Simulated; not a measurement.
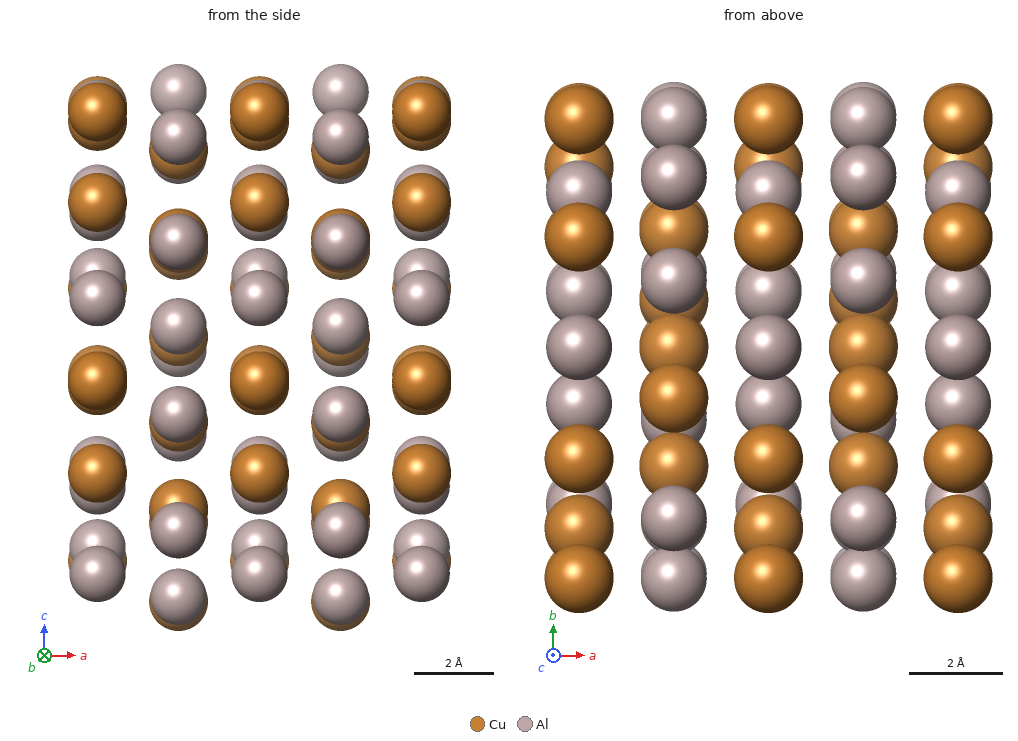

A spheres-only picture of a periodic slab, seen from the side and from above. The surface normal points up in side views; the vacuum is left out. 2×1 cells are drawn in the plane, with atoms at the edges repeated.

The cell holds 20 Al, 20 Cu. The slab was cut from bulk AlCu (C2/m).

Question: What is the thickness of the slab?

Answer: About 13 Å from the lowest to the highest atom.

Question: Index the surface.

Answer: (1 0 -1).

Run with DFT PBE, scalar-relativistic, plane waves, PAW and these settings: a 420 eV plane-wave basis, k-point mesh 9×4×1, Gaussian smearing of 0.1 eV, no spin polarisation.

Question: How large is the work function at the top and at the bottom?

Answer: 4.31 eV at the top and 4.37 eV at the bottom.

Starting structure: a structure based on an entry of the Crystallography Open Database, from which, or from its relaxed cell, a slab was cut. The atoms were relaxed in a fixed cell with the program, DFT PBE, scalar-relativistic, plane waves, PAW.

The PBE relaxation behind this (40 atoms in its input) took 37 min (wall time) on 4 threads of Arm Neoverse V2, with a peak memory of 6.7 GiB. Launch command: `dft run input.yaml --threads 4 --pin off --max-ram 10240MiB --backend cpu --events-out ev --progress --plain --runs-dir out`. The host was shared with other jobs. The program was a development build.
